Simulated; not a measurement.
## Electronic structure of Zn16HS16 (cell with a defect) in real space

Input file:

```
crystal:
  lattice:
    - [-5.4423087484, 5.4423087484, 5.4423087484]
    - [5.4423087484, -5.4423087484, 5.4423087484]
    - [5.4423087484, 5.4423087484, -5.4423087484]
  atoms:
    - { symbol: Zn, position: [0.5, 0.5, 0.0] }
    - { symbol: Zn, position: [0.5, 0.75, 0.75], spin: 0.091 }
    - { symbol: Zn, position: [0.5, 0.0, 0.5] }
    - { symbol: Zn, position: [0.75, 0.25, 0.0] }
    - { symbol: Zn, position: [0.5, 0.25, 0.25], spin: 0.091 }
    - { symbol: Zn, position: [0.75, 0.5, 0.75], spin: 0.091 }
    - { symbol: Zn, position: [0.75, 0.75, 0.5], spin: 0.091 }
    - { symbol: Zn, position: [0.0, 0.0, 0.0] }
    - { symbol: Zn, position: [0.75, 0.0, 0.25] }
    - { symbol: Zn, position: [0.0, 0.25, 0.75] }
    - { symbol: Zn, position: [0.0, 0.5, 0.5] }
    - { symbol: Zn, position: [0.25, 0.75, 0.0] }
    - { symbol: Zn, position: [0.0, 0.75, 0.25] }
    - { symbol: Zn, position: [0.25, 0.0, 0.75] }
    - { symbol: Zn, position: [0.25, 0.25, 0.5], spin: 0.091 }
    - { symbol: Zn, position: [0.25, 0.5, 0.25], spin: 0.091 }
    - { symbol: S, position: [0.25, 0.5, 0.0] }
    - { symbol: S, position: [0.25, 0.75, 0.75] }
    - { symbol: S, position: [0.25, 0.0, 0.5] }
    - { symbol: S, position: [0.5, 0.25, 0.0] }
    - { symbol: S, position: [0.25, 0.25, 0.25], spin: 0.091 }
    - { symbol: S, position: [0.5, 0.5, 0.75], spin: 0.091 }
    - { symbol: S, position: [0.5, 0.75, 0.5], spin: 0.091 }
    - { symbol: S, position: [0.75, 0.0, 0.0] }
    - { symbol: S, position: [0.5, 0.0, 0.25] }
    - { symbol: S, position: [0.75, 0.25, 0.75] }
    - { symbol: S, position: [0.75, 0.5, 0.5], spin: 0.091 }
    - { symbol: S, position: [0.0, 0.75, 0.0] }
    - { symbol: S, position: [0.75, 0.75, 0.25] }
    - { symbol: S, position: [0.0, 0.0, 0.75] }
    - { symbol: S, position: [0.0, 0.25, 0.5] }
    - { symbol: S, position: [0.0, 0.5, 0.25] }
    - { symbol: H, position: [0.5, 0.5, 0.5], spin: 0.091 }
  host:
    lattice:
      - [0.0, 2.7211543742, 2.7211543742]
      - [2.7211543742, 0.0, 2.7211543742]
      - [2.7211543742, 2.7211543742, 0.0]
    atoms:
      - { symbol: Zn, position: [0.0, 0.0, 0.0] }
      - { symbol: S, position: [0.25, 0.25, 0.25] }
basis:
  ecutwfc: 420
  xc_grid: 2
kpoints:
  mp_grid: { grid: [2, 2, 2], shift: [0.5, 0.5, 0.5] }
hamiltonian:
  xc: pbe
scf:
  occupations: { method: gaussian, width: 0.01 }
output:
  forces: true
  stress: false
  eigenvalues: true
  populations: true
  charged_corrections:
    defect_position: [0.5, 0.5, 0.5]
    epsilon: [[9.3732, 0.0, 0.0], [0.0, 9.3732, 0.0], [0.0, 0.0, 9.3732]]
  write_density: true
  write_potential: true
  elf: true
  volumetric_format: npy
magnetization:
  spin_polarized: true
relax:
  adjacent_minimum: "off"
  f_tol: 0.025
  max_steps: 45
```

Launched as:

```sh
dft run input.yaml --threads 4 --pin off --max-ram 10240MiB --backend cpu --events-out ev --progress --plain --runs-dir out
```

The fields are those of the run's last geometry, not of the input's.

Spin-polarised.

The calculation used DFT PBE, scalar-relativistic, plane waves, PAW.

The density is the valence pseudo-density of a PAW calculation; it isn't the true density close to the nuclei.

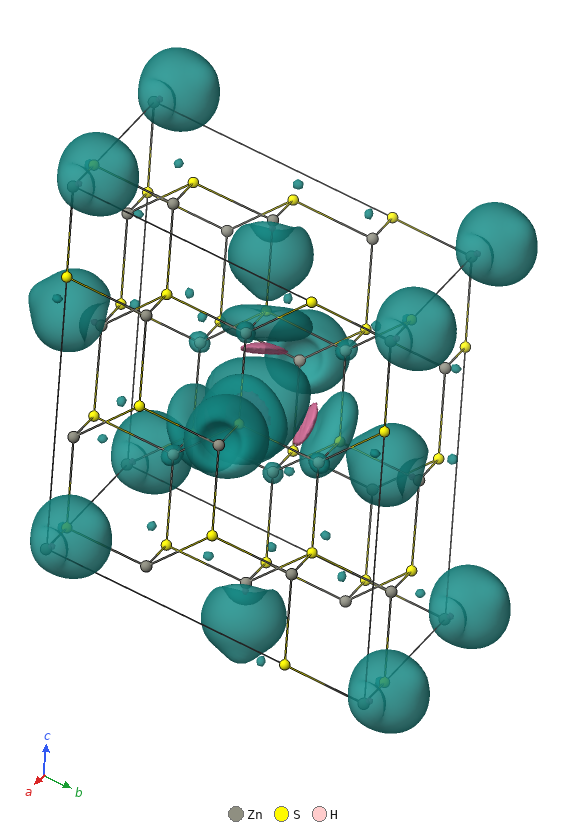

Figure 1. Isosurfaces of the spin density at +0.003 (teal) and −0.003 e/Å³ (pink), seen slightly off an axis. Sticks mark near contacts.

Describe the spin distribution.

The largest spin moments sit on H: +0.6 μB in one cell of 33 atoms: with much of the spin spread outside that site. The cell of the calculation (33 atoms) carries 1.0 μB of net spin moment.

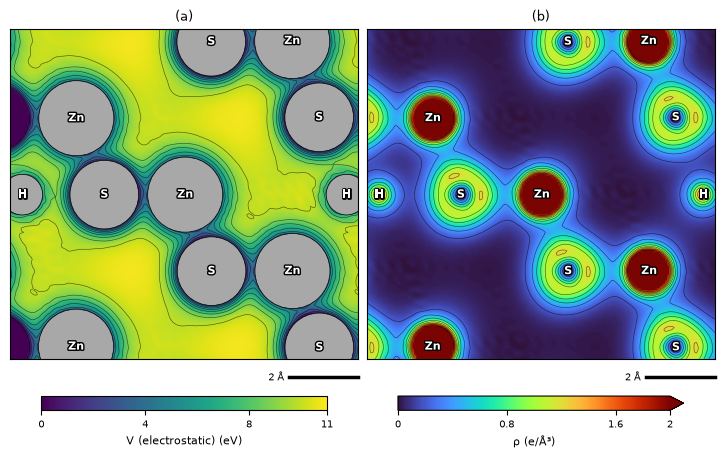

Figure 2. (a) electrostatic potential energy of an electron; (b) valence pseudo-density on the (001) plane of the calculation cell. Grey discs cover the atomic cores in the potential map.

Interpret the plot.

- Atoms in the plane: Zn, S and H.
- Zn–S (2.35 Å): ρ at the midpoint is about 0.5 e/Å³.
- S–H (2.38 Å): ρ at the midpoint is about 0.27 e/Å³.
- The density dies away to nearly zero in the voids.
- Outside the cores the potential energy rises away from the atoms and is highest about 2.3 Å from the nearest atoms; its zero is arbitrary.

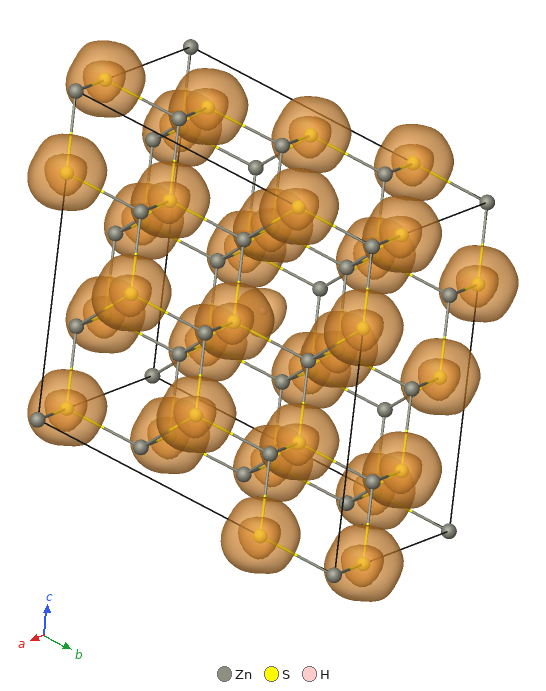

Figure 3. Isosurface of the ELF at 0.75 (orange), seen slightly off an axis. Core shells and regions of very low density are left out. Sticks mark near contacts.

What do the ELF domains correspond to?

The ELF exceeds this value in one region around a hydrogen nucleus and 16 regions wrapped around S (the valence shell of each), counted in one cell of 33 atoms. Regions shared between cells count once.


Zn–S (2.35 Å): the ELF peaks at about 0.90 in the valence shell of S, 0.9 Å from its nucleus, and is about 0.55 at the midpoint. S–H (2.38 Å): the ELF climbs to about 1 towards the hydrogen, as it does in any bond to H.

Metal or insulator at this level of theory?

It is gapped, with a Kohn–Sham gap of 1.5 eV on the k-point mesh (the band edges may lie off the mesh, which would make the gap smaller).

A run of the PBE relaxation behind this (33 atoms in its input) took 78 s on 4 threads of Arm Neoverse V2, with a peak memory of 2.3 GiB. The machine was shared, and the program was a development build.
